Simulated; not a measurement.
## Run report: Pt$_{18}$Te$_{24}$H, single-point calculation (part 1 of 2)

Pt$_{18}$Te$_{24}$H (defect cell, 43 atoms in the cell), computed with DFT PBE, scalar-relativistic, plane waves, PAW, spin-polarised.

The structure derives from an entry of the Crystallography Open Database.

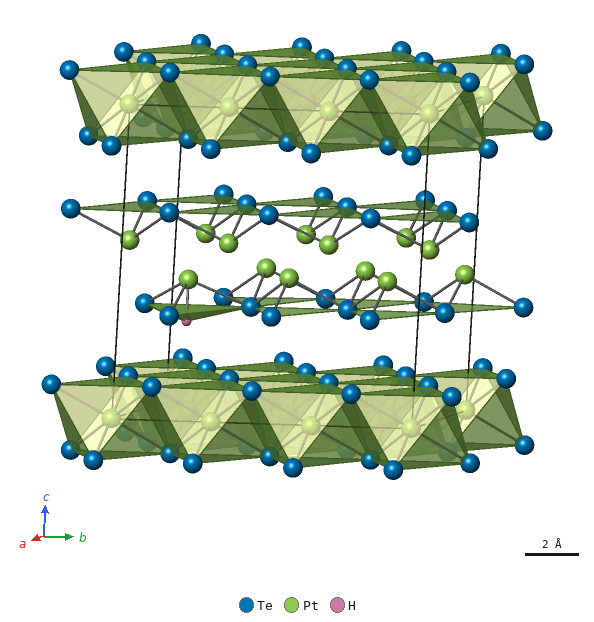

*The structure (polyhedral view of the cell of the calculation, seen slightly off an axis; polyhedra are completed across the faces of the cell). An atom can appear more than once, as a periodic image.*

Results in brief:

| quantity | value |
| --- | --- |
| outcome | converged |
| electrons treated | 709 |
| free energy | −392962.5655 eV |
| Fermi energy | 14.492 eV |
| gap on the k-point mesh | none (metallic) |
| net moment of the cell | 0.00 μB |
| integrated absolute moment | 0.00 μB |
| largest force (length of the vector) | 0.047 eV/Å |
| hardware | 8 threads of Arm Neoverse V2, 24 GiB of memory available, shared host |
| wall time | 92 s (CPU time 12 min) |
| peak memory | 5.9 GiB |

Remarks:

Warnings of the run: starting moments were lost or changed. Spin–orbit coupling is left out, which matters for Pt. The k-point mesh may be coarse for a cell of this size, so the results may not be converged.

Input:
```yaml
crystal:
  lattice:
    - [0.0, -6.907419, 1.0e-06]
    - [-11.964, 0.0, 0.0]
    - [0.0, 2.302473, -11.796667]
  atoms:
    - { symbol: Te, position: [0.563107324, 0.6643480662, 0.6692916974] }
    - { symbol: Te, position: [0.0613482373, 0.8339864349, 0.6672733413] }
    - { symbol: Te, position: [0.5640197595, 0.3300623545, 0.6677690161] }
    - { symbol: Te, position: [0.061084249, 0.4945146912, 0.6673914763] }
    - { symbol: Te, position: [0.5636597979, -0.0015638448, 0.6681348454] }
    - { symbol: Te, position: [0.0680467718, 0.1640921324, 0.665275656] }
    - { symbol: Te, position: [0.4392227476, 0.6641921249, 0.3351063395] }
    - { symbol: Te, position: [0.9385869837, 0.8282926794, 0.3364757635] }
    - { symbol: Te, position: [0.4346101609, 0.3411694717, 0.3341494472] }
    - { symbol: Te, position: [0.9383595723, 0.5000258454, 0.336707221] }
    - { symbol: Te, position: [0.4344545603, -0.0127190257, 0.3346500942], spin: 0.2 }
    - { symbol: Te, position: [0.962850328, 0.1643787326, 0.3308869949], spin: 0.2 }
    - { symbol: Te, position: [0.7121693178, 0.6647186634, 0.1170767703] }
    - { symbol: Te, position: [0.2138623316, 0.8304342529, 0.1167365261] }
    - { symbol: Te, position: [0.7134278477, 0.3331257581, 0.1185449247] }
    - { symbol: Te, position: [0.2140732896, 0.4993137888, 0.1167303657] }
    - { symbol: Te, position: [0.7137755101, -0.0035323636, 0.1188459732] }
    - { symbol: Te, position: [0.2117974804, 0.164884538, 0.1189048876] }
    - { symbol: Te, position: [0.2966787418, 0.664922861, 0.882190173] }
    - { symbol: Te, position: [0.7960699277, 0.8328862955, 0.8842427159] }
    - { symbol: Te, position: [0.2961186928, 0.3303299912, 0.8854865909] }
    - { symbol: Te, position: [0.7963507102, 0.4968276555, 0.8843065683] }
    - { symbol: Te, position: [0.296209941, -0.0008153534, 0.8855972452] }
    - { symbol: Te, position: [0.7980888043, 0.1647944078, 0.8837105514] }
    - { symbol: Pt, position: [0.0040066342, 0.6648940457, -0.0008595167] }
    - { symbol: Pt, position: [0.5047259254, 0.8310976641, 0.0003415699] }
    - { symbol: Pt, position: [0.0045205017, 0.3310159744, 0.0021828231] }
    - { symbol: Pt, position: [0.5045344267, 0.4985697107, 0.0001185447] }
    - { symbol: Pt, position: [0.0044361273, -0.0013362054, 0.0021388671] }
    - { symbol: Pt, position: [0.507123831, 0.1647521995, 0.0031325934] }
    - { symbol: Pt, position: [0.8622876315, 0.6642415185, 0.5660996048] }
    - { symbol: Pt, position: [0.3587135509, 0.8312354174, 0.5649269104] }
    - { symbol: Pt, position: [0.855190204, 0.3290406204, 0.560302415] }
    - { symbol: Pt, position: [0.3587877706, 0.4973572967, 0.5651688921] }
    - { symbol: Pt, position: [0.8545389049, -0.0007010118, 0.5604478737] }
    - { symbol: Pt, position: [0.3640270904, 0.1642357703, 0.5582459423] }
    - { symbol: Pt, position: [0.1468575557, 0.6642140559, 0.4420637101] }
    - { symbol: Pt, position: [0.647046485, 0.8281956387, 0.4427290305] }
    - { symbol: Pt, position: [0.1437092951, 0.3335195488, 0.4405859445] }
    - { symbol: Pt, position: [0.6467950596, 0.5002219129, 0.4429154008] }
    - { symbol: Pt, position: [0.143021224, -0.0049413415, 0.4407232859] }
    - { symbol: Pt, position: [0.6399100237, 0.1643190987, 0.42807916], spin: 0.2 }
    - { symbol: H, position: [0.6320945794, 0.1641356591, 0.2948043682], spin: 0.2 }
magnetization:
  spin_polarized: true
basis:
  ecutwfc: 420
  fft_grid_basis: typed
kpoints:
  mp_grid: { grid: [2, 1, 1] }
hamiltonian:
  xc: pbe
  pseudopotentials: { kind: paw }
scf:
  occupations: { method: gaussian, width: 0.05 }
output:
  forces: true
  stress: false
  eigenvalues: true
  bader: true
  write_density: true
  volumetric_format: npy
  populations: true
```

Launch command:
```bash
dft run input.yaml --threads 8 --pin off --max-ram 16384MiB --backend cpu --events-out ev --progress --plain --runs-dir out
```

The program's output:
```
Engine: dft, aarch64-unknown-linux-gnu
Pseudopotentials: kind: paw
Pseudopotential: Te, paw, valence charge 16, recommended cutoff 420 eV (normal), Te.paw
Pseudopotential: Pt, paw, valence charge 18, recommended cutoff 420 eV (normal), Pt.paw
Pseudopotential: H, paw, valence charge 1, recommended cutoff 420 eV (normal), H.paw
Functional definition: PBE
  parameter kappa = 0.804
  parameter beta = 0.06672455060314922
  exchange = pbe_x(kappa = kappa, mu = beta*pi^2/3)
  correlation = pbe_c(beta = beta)
Crystal: 43 atoms, lattice volume = 974.881 Å³
Basis set: ecut = 420 eV, 19017 PW (Γ), exchange–correlation on 96×160×162 points (8 copies of the dense FFT grid, shifted against one another)
Bands: 426, of which v1, the nominal top of the filled ones, is band 355 counted from 1 (354 counted from 0)
Symmetry: 1 space group operations
Space group: P1 (ITA 1), of the structure as read, at distance tolerance 9.9e-5 Å
Magnetic group: BNS 1.1 (UNI 1), of the structure as read, at distance tolerance 9.9e-5 Å
k-points: 2
Non-local potential: Te, projectors of the file, l = 0: 2, l = 1: 2, l = 2: 2, l = 3: 2
Non-local potential: Pt, projectors of the file, l = 0: 3, l = 1: 2, l = 2: 2, l = 3: 1
Non-local potential: H, projectors of the file, l = 0: 2, l = 1: 1
PAW form: soft (Blöchl's): semilocal exchange-correlation on the pseudo side does not see the compensation charge
PAW one-centre angular grid: Te, 590 points (default); XC on 64 Gauss nodes
PAW one-centre angular grid: Pt, 590 points (default); XC on 64 Gauss nodes
PAW one-centre angular grid: H, 110 points (default); XC on 64 Gauss nodes
Initial density: superposition of atomic densities (chi_scale 0.1, normalization cell)
Starting moments: Σ|m| = 0.8 μB on 4 of 43 sites
Initial wavefunctions: pseudopotential atomic-orbital guess
Functional: x = pbe(κ = 0.804, μ = 0.2195149727645171), c = pbe(β = 0.06672455060314922)
SCF iter   1: F=—  HF=-392968.102314 eV  |F-HF|=—  |Δ(HF+E_count)|=         —  Δρ=2.88e-2 (↑2.88e-2 ↓2.87e-2)  dr2=2.69e1  dr2_m=3.30e-2  M=0.055 μB ∫|m|=0.136 μB  β_m=0.30  ethr=3.10e-3  ⟨swp⟩=6.0  Hψ=6184  notcnv=0  defer=21
Mixer restart at iter 1: flushing history
preconditioner: auto → Resta (q_TF=auto, 2.587 Å⁻¹)  ε∞=7.0  [insulator: Δε(μ)=0.100 eV  Ē_g=8.733 eV  σ=0.050 eV  W_gap=0.84  n_scr=276 (ndim 8)  ℏωp=21.4 eV  f_vac=0.004  D(μ)=8.48/eV (n_scr^D=34)  ε∞_Penn≈7.0]
spin=Collinear: Resta preconditioning applied to the charge; magnetization (m = ρ↑ − ρ↓) channel mixes plain (no charge-response kernel on spin).
SCF iter   2: F=—  HF=-392963.966235 eV  |F-HF|=—  |Δ(HF+E_count)|=    4.14e0  Δρ=1.68e-2 (↑1.68e-2 ↓1.68e-2)  dr2=7.11e0  dr2_m=1.81e-2  M=0.031 μB ∫|m|=0.104 μB  β_m=0.44  ethr=3.10e-3  ⟨swp⟩=2.0  Hψ=2136  notcnv=0  defer=249
SCF iter   3: F=—  HF=-392962.730668 eV  |F-HF|=—  |Δ(HF+E_count)|=    1.24e0  Δρ=6.61e-3 (↑6.58e-3 ↓6.61e-3)  dr2=1.31e0  dr2_m=3.77e-3  M=0.015 μB ∫|m|=0.056 μB  β_m=0.68  ethr=1.00e-3  ⟨swp⟩=2.0  Hψ=2294  notcnv=0  defer=250
SCF iter   4: F=—  HF=-392962.575606 eV  |F-HF|=—  |Δ(HF+E_count)|=   1.55e-1  Δρ=1.57e-3 (↑1.55e-3 ↓1.57e-3)  dr2=2.67e-1  dr2_m=8.91e-5  M=0.002 μB ∫|m|=0.020 μB  β_m=0.61  ethr=1.85e-4  ⟨swp⟩=2.0  Hψ=2417  notcnv=0  defer=250
SCF iter   5: F=—  HF=-392962.558782 eV  |F-HF|=—  |Δ(HF+E_count)|=   1.68e-2  Δρ=5.89e-4 (↑5.89e-4 ↓5.77e-4)  dr2=1.80e-2  dr2_m=3.16e-5  M=0.001 μB ∫|m|=0.009 μB  β_m=0.70  ethr=3.76e-5  ⟨swp⟩=2.0  Hψ=1864  notcnv=0  defer=250
SCF iter   6: F=—  HF=-392962.563611 eV  |F-HF|=—  |Δ(HF+E_count)|=   4.83e-3  Δρ=2.49e-4 (↑2.49e-4 ↓2.43e-4)  dr2=2.37e-3  dr2_m=4.46e-6  M=0.000 μB ∫|m|=0.004 μB  β_m=0.85  ethr=2.54e-6  ⟨swp⟩=2.2  Hψ=2337  notcnv=0  defer=250
SCF iter   7: F=—  HF=-392962.565358 eV  |F-HF|=—  |Δ(HF+E_count)|=   1.75e-3  Δρ=8.46e-5 (↑8.46e-5 ↓8.43e-5)  dr2=6.76e-4  dr2_m=4.91e-8  M=0.000 μB ∫|m|=0.001 μB  β_m=0.85  ethr=3.34e-7  ⟨swp⟩=2.0  Hψ=2354  notcnv=0  defer=250
SCF iter   8: F=—  HF=-392962.565449 eV  |F-HF|=—  |Δ(HF+E_count)|=   9.12e-5  Δρ=4.90e-5 (↑4.90e-5 ↓4.87e-5)  dr2=2.21e-4  dr2_m=2.87e-8  M=-0.000 μB ∫|m|=0.000 μB  β_m=0.77  ethr=9.54e-8  ⟨swp⟩=2.0  Hψ=2248  notcnv=0  defer=250
SCF iter   9: F=—  HF=-392962.565469 eV  |F-HF|=—  |Δ(HF+E_count)|=   2.02e-5  Δρ=1.53e-5 (↑1.53e-5 ↓1.53e-5)  dr2=1.99e-5  dr2_m=6.02e-9  M=-0.000 μB ∫|m|=0.000 μB  β_m=0.80  ethr=3.12e-8  ⟨swp⟩=2.0  Hψ=1990  notcnv=0  defer=250
SCF iter  10: F=—  HF=-392962.565489 eV  |F-HF|=—  |Δ(HF+E_count)|=   2.03e-5  Δρ=9.21e-6 (↑9.21e-6 ↓9.18e-6)  dr2=7.76e-6  dr2_m=1.70e-9  M=-0.000 μB ∫|m|=0.000 μB  β_m=0.88  ethr=2.80e-9  ⟨swp⟩=2.0  Hψ=2258  notcnv=0  defer=250
SCF iter  11: F=—  HF=-392962.565490 eV  |F-HF|=—  |Δ(HF+E_count)|=   9.81e-7  Δρ=7.01e-6 (↑7.01e-6 ↓7.00e-6)  dr2=5.32e-6  dr2_m=2.11e-10  M=-0.000 μB ∫|m|=0.000 μB  β_m=0.75  ethr=1.09e-9  ⟨swp⟩=2.5  Hψ=2933  notcnv=0  defer=250
SCF iter  12: F=—  HF=-392962.565490 eV  |F-HF|=—  |Δ(HF+E_count)|=   4.23e-7  Δρ=1.67e-6 (↑1.67e-6 ↓1.67e-6)  dr2=2.57e-7  dr2_m=6.75e-11  M=-0.000 μB ∫|m|=0.000 μB  β_m=0.72  ethr=7.51e-10  ⟨swp⟩=2.0  Hψ=1894  notcnv=0  defer=250
SCF iter  13: F=—  HF=-392962.565490 eV  |F-HF|=—  |Δ(HF+E_count)|=   2.04e-7  Δρ=8.24e-7 (↑8.24e-7 ↓8.23e-7)  dr2=7.91e-8  dr2_m=1.13e-11  M=-0.000 μB ∫|m|=0.000 μB  β_m=0.81  ethr=3.63e-11  ⟨swp⟩=2.0  Hψ=2032  notcnv=0  defer=250
SCF iter  14: F=-392962.565490 eV  HF=-392962.565490 eV  |F-HF|=2.96e-8  |Δ(HF+E_count)|=   7.74e-8  Δρ=6.24e-7 (↑6.24e-7 ↓6.23e-7)  dr2=4.13e-8  dr2_m=7.46e-12  M=-0.000 μB ∫|m|=0.000 μB  ethr=1.12e-11  ⟨swp⟩=9.2  Hψ=7905  notcnv=0
SCF 1 converged in 14 iterations: F = -392962.565490 eV  dr2 = 4.13e-8
  greatest PAW one-centre occupation: 1.000 electrons in one spin orbital (limit 2), on the Pt atom at site 41 (counted from 0), in its partial waves of l = 0
```

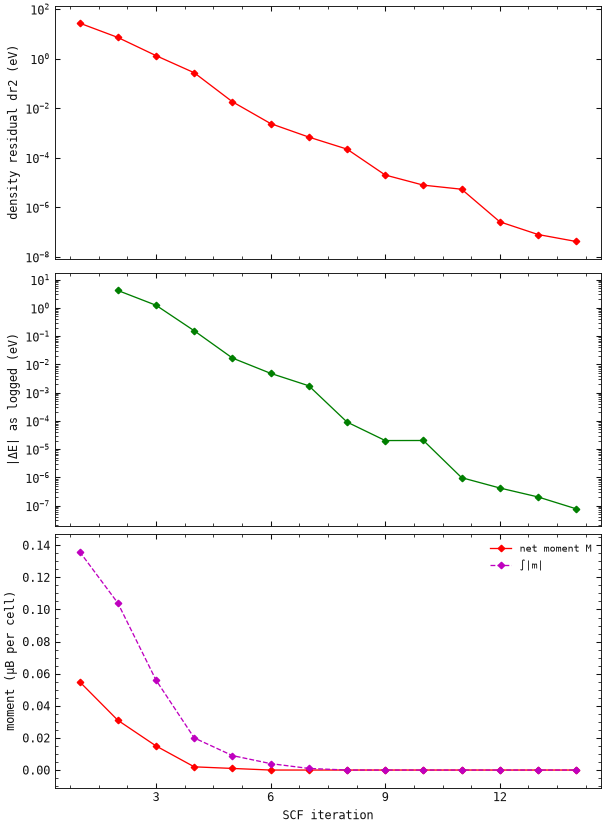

*Convergence of the self-consistent field: density residual dr2, size of the energy change and magnetic moment against the SCF iteration.*

The residual falls at every step. The net moment stays at 0.0 μB per cell, and ∫|m| falls to zero.

```
WARN: the starting moments were not kept: the SCF closed with an absolute magnetisation of 5.6e-6 μB, where they sum to 0.8 μB in size (4 sites). That is at most 0.1 of that sum. Measured as dr2_m measures the in/out step, that magnetisation stands 1.5e-12 eV from none, at or under the dr2_threshold of 1.0e-7 eV: it is no larger than a step whose dr2_m would equal this threshold. The system may hold no moment; this SCF shows only that its start led to no more than that. To try another start: raise the starting moments (crystal.atoms[].spin, magnetization.per_species, magnetization.initial_magnetization, or on a non-collinear deck that types none of these the spinor_matrix: blocks that start its atoms; where the total moment is fixed, keep their sum and leave initial_magnetization as it is; typed ones take the place of any that the run laid by itself, positive ones on a crystal's lanthanoids without a Hubbard term where scf.initial_density.shell_occupations: [] is typed) or, if the notice of its spin-set hold's release reads "site moments contracting" or "site moments show no strong build", lengthen the hold (scf.mixing.spin_hold: { on: { confirm: 4 } }). Each may lead to a state that holds a moment. A second SCF, from the converged charge density, with the starting moments and any scf.initial_density.shell_occupations laid on it anew, would have followed, and was not run: the deck does not ask for one (magnetization.retry_lost_moments is false, the default). To let it run, set magnetization.retry_lost_moments: true and run the deck again, where that key's refused combinations let it; where memory then withholds it, that run's warning says so.
SCF converged after 14 iterations
Magnetization: -0.0000 μB (354.5000 up, 354.5000 down)
Absolute magnetization: 0.0000 μB (∫|ρ↑−ρ↓|, with the PAW one-centre terms)
Spin contamination: 0.0000 ħ² per cell (⟨S²⟩ above its minimum at these occupations)
Per-site moments (μB) at R_I (Å): [(-5.962383314886555e-8, 1.0749589960833783), (8.65594856342768e-9, 1.0678404991360926), (9.93670048654435e-9, 1.0684425354611036), (-4.727029050531812e-8, 1.0683139762691267), (-2.692088024979665e-8, 1.0684233410591661), (-3.624989114433337e-8, 1.0790118704119098), (-9.393779600212636e-9, 1.0697706250419714), (9.039787073744915e-9, 1.0654676614912246), (5.082726826374055e-8, 1.0651293266802166), (-5.476733460257894e-9, 1.0653839286060702), (-3.798930568077884e-8, 1.0653176643370987), (4.156973645433897e-8, 0.9249741497195801), (-1.552182745703243e-8, 1.1043711020714255), (-2.1760811941607876e-8, 1.096864990609594), (2.0503104282151957e-8, 1.0973592361489537), (-2.294260754094771e-8, 1.0966064358452055), (2.8827475060051532e-8, 1.0974575480723252), (-4.030785833677092e-9, 1.105714032101823), (-2.64559319305635e-9, 1.1031202968844678), (7.280157628631126e-9, 1.0970844372072817), (-4.563640587065023e-9, 1.099659836806339), (-1.1055345876930967e-9, 1.097285065630362), (-4.735809225400534e-9, 1.0995721979978155), (6.945078903698756e-9, 1.1072303289833312), (-4.199849480252653e-8, 1.1031202968844678), (-3.0903814228213185e-8, 1.096864990609594), (-3.690530133884818e-8, 1.0973592361489537), (-5.8569241951797516e-8, 1.0966064358452055), (-6.632340658514367e-8, 1.0974575480723252), (-4.10758791656123e-8, 1.105714032101823), (3.25672811152094e-8, 1.0749589960833783), (-8.967507284618224e-9, 1.0678404991360926), (2.9164046391383978e-8, 1.0684425354611036), (4.2109516836264875e-9, 1.0683139762691267), (3.401372229147172e-8, 1.0684233410591661), (1.1856026413806436e-7, 1.0790118704119098), (-3.920425124298718e-9, 1.0697706250419714), (3.103293190047488e-10, 1.0654676614912246), (-3.82815953854315e-9, 1.0651293266802166), (1.9835583685872636e-8, 1.0653839286060702), (-1.1235637475146446e-8, 1.0653176643370987), (1.8448690758390095e-7, 0.656867778910054), (-6.271449555469154e-7, 0.656867778910054)]
Free energy (F): -392962.565490 eV
Harris-Foulkes:  -392962.565490 eV  (|F-HF|=2.96e-8)
Internal energy: -392962.554583 eV  (E = F + TS)
E sigma→0 (E₀):  -392962.560036 eV
Entropy (-TS):   -0.010908 eV (-0.254 meV/atom)
Fermi energy:    14.491827 eV
--- Per-component energies (eV) ---
  E_band       = -9606.828760
  E_kinetic    = 15876.187018
  E_local      = -68696.712119  (includes V_loc(G=0)·N_el)
  E_nonlocal   = -3857.733963
  E_hartree    = 34700.914296
  E_xc         = -7728.656860
  E_vxc        = -7996.107033  (∫ρ·V_xc dr)
  E_paw        = -282080.811613  (= ΣΔE_a)
  E_vpaw       = -14334.293907  (= ΣTr[D̂ρ^β])
  E_aug_tail   = -0.001911  (compensation charges beyond the density's cutoff)
  E_ewald      = -81175.739431
  E_smearing   = -0.010908  (= −TS)
  E_closure    = -0.000000  (closes the sum)
  Σ components = -392962.565490   (vs F -392962.565490, Δ=0.00e0)
--- Forces (eV/Å), atoms counted from 1 ---
  atom   1  Te    -0.00253418     0.00176482    -0.00924344
  atom   2  Te     0.00056299     0.00558958    -0.00342486
  atom   3  Te    -0.00385873     0.00260816    -0.00715213
  atom   4  Te    -0.00310963    -0.00768592    -0.00687407
  atom   5  Te     0.00188343    -0.00069976    -0.00160488
  atom   6  Te    -0.00642892    -0.00409821    -0.00130024
  atom   7  Te    -0.00323395     0.00791055    -0.00326463
  atom   8  Te    -0.00271238     0.00270700    -0.00501068
  atom   9  Te    -0.01908528     0.00234571    -0.00112950
  atom  10  Te    -0.01129451    -0.00163163     0.00077443
  atom  11  Te     0.00012160     0.00561401     0.00891486
  atom  12  Te     0.00271060     0.00876695    -0.00516113
  atom  13  Te    -0.00133672    -0.00665447     0.00672728
  atom  14  Te     0.00967064     0.00328269    -0.00866795
  atom  15  Te     0.00003079    -0.00791038     0.01244395
  atom  16  Te    -0.00249614     0.00793500    -0.00679292
  atom  17  Te     0.00171219    -0.00287335     0.02351988
  atom  18  Te     0.01033464    -0.00113077    -0.00010150
  atom  19  Te     0.00438299    -0.00555776     0.01321401
  atom  20  Te     0.00341989     0.00539128    -0.00296767
  atom  21  Te     0.00260529    -0.00870794     0.02303953
  atom  22  Te     0.00522930     0.00844022     0.00320667
  atom  23  Te     0.00007617    -0.01122481     0.01965589
  atom  24  Te     0.00024346     0.00820671    -0.00096040
  atom  25  Pt     0.00500383    -0.00454098     0.01251759
  atom  26  Pt     0.00598830     0.01001432     0.00648355
  atom  27  Pt     0.00049510    -0.01592679     0.00267341
  atom  28  Pt     0.00428478     0.00390934     0.00441938
  atom  29  Pt     0.00057408    -0.01702911    -0.00091352
  atom  30  Pt    -0.00071972     0.00936946     0.00638308
  atom  31  Pt    -0.00269549    -0.00840024    -0.00299288
  atom  32  Pt    -0.00813896    -0.00362345    -0.00546938
  atom  33  Pt    -0.00844145     0.01137098    -0.00466672
  atom  34  Pt     0.00852872     0.01055678    -0.00118456
  atom  35  Pt    -0.00690492     0.00120240    -0.00503827
  atom  36  Pt    -0.00163371     0.01519255    -0.00211658
  atom  37  Pt     0.00018990     0.00230137     0.00479477
  atom  38  Pt    -0.00000257     0.01453835    -0.00054433
  atom  39  Pt     0.01633342    -0.00553844    -0.02316591
  atom  40  Pt     0.00704553     0.00584295     0.00490019
  atom  41  Pt    -0.01569274    -0.01382142    -0.01642514
  atom  42  Pt     0.00623084    -0.03978560     0.01765523
  atom  43  H      0.00266337     0.01197639    -0.04508120
  max |Σ_I F_I| component: 6.92e-5 eV/Å
--- Band table (eV) ---
```
